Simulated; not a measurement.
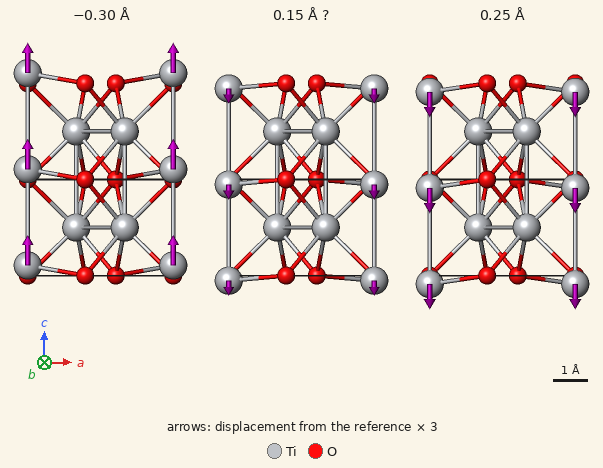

A scan of solid TiO (P-62m): a Ti atom (one in each cell of 6 atoms) is moved towards the nearest copy of atom 3 (Ti) at 2.836 Å, all else fixed. The picture is a ball-and-stick view of the cell of the calculation, repeated 1 × 2 × 2 with one cell outlined, seen along the b axis. Purple arrows: displacements from the reference.

Theory: DFT PBEsol, scalar-relativistic, plane waves, PAW. Settings: plane-wave cutoff 420 eV; k-point mesh 12 × 12 × 16; occupations gaussian; smearing width 0.15 eV; no spin polarisation. Energies (free energies at the smearing named) are counted from the relaxed crystal.

| displacement (Å) | energy change (meV/cell) |
| --- | --- |
| −0.30 | 408 |
| −0.10 | 47 |
| 0.00 | 0 |
| 0.05 | 12 |
| 0.15 | ? |
| 0.20 | 185 |
| 0.25 | 286 |

Q: One row is withheld. What is its energy?

A: A straight line between the two neighbours gives 127 meV/cell. A cubic through the four nearest rows (0.00, 0.05, 0.20, 0.25) gives, with Lagrange weights, (−0.2000)(0) + (0.5000)(12) + (1.0000)(185) + (−0.3000)(286) = 105 meV/cell. The calculation gives 104 meV/cell, so the cubic is 1 meV/cell too high and the straight line 23 meV/cell too high, as the curve bends upwards here.

The whole profile:

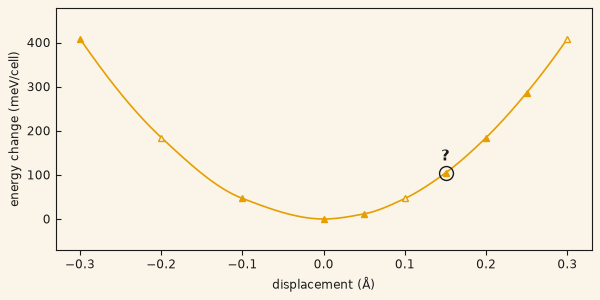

Run times: 7 of the runs behind this (PBEsol single point; inputs of 6 atoms) took 31 to 65 s of wall time each (median 47 s), on one thread of Arm Neoverse V1. Launch command: `dft run input.yaml --threads 1 --pin off --max-ram 2560MiB --backend cpu --events-out ev --progress --plain --runs-dir out`. The hosts were shared, so the times are rough. The program was a development build.
